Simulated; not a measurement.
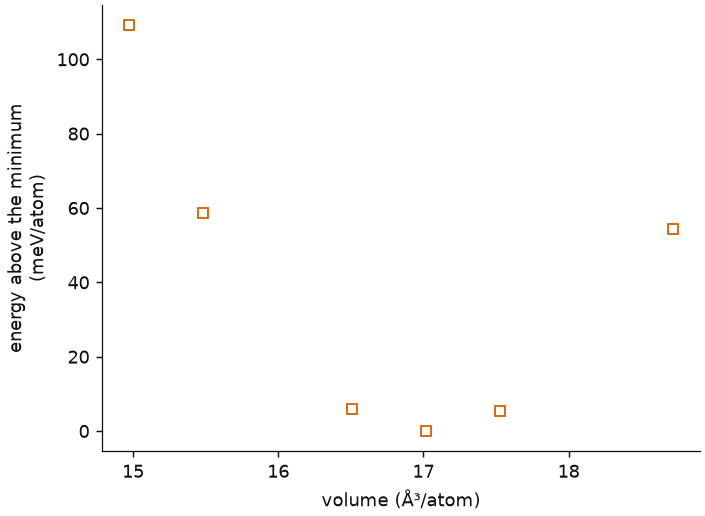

The picture above shows the energy above the minimum against volume for Ti, space group P6/mmm (No. 191).

Starting cell:
```
Ti
1.0
     4.56828    0.00000    0.00000
    -2.28414    3.95624    0.00000
     0.00000    0.00000    2.82444
Ti
3
Direct
  0.00000 0.00000 0.00000
  0.33333 0.66667 0.50000
  0.66667 0.33333 0.50000
```

Method: third-order Birch-Murnaghan fit to density functional energies at scaled volumes of the given relaxed cell, shape and atoms relaxed at each volume (as far as symmetry leaves them free); energies count from the fitted minimum; plane waves with PAW datasets, Γ-centred k mesh. Level: r2SCAN, no spin polarisation.

wave cutoff 500 eV; k mesh 12×12×14; occupations Gaussian; smearing width 0.1 eV.

The points at volume 15.995 Å³/atom and 18.037 Å³/atom are left out of the plot. What values does the calculation give there?

| volume (Å³/atom) | energy above the minimum (meV/atom) |
| --- | --- |
| 15.995 | 24.9 |
| 18.037 | 20.6 |

Limits of the calculation: lies under the reference phase in this functional.

Wall-clock times with 3 atoms in the input, where recorded: r2SCAN fixed-volume relaxation (7 runs), 67 s to 1.8 min each; r2SCAN cell relaxation, 2.3 min. They ran on one thread of Intel Xeon Platinum 8259CL (Skylake/Cascade Lake). This isn't a like-for-like benchmark. The hosts were shared with other jobs. The program was a development build.
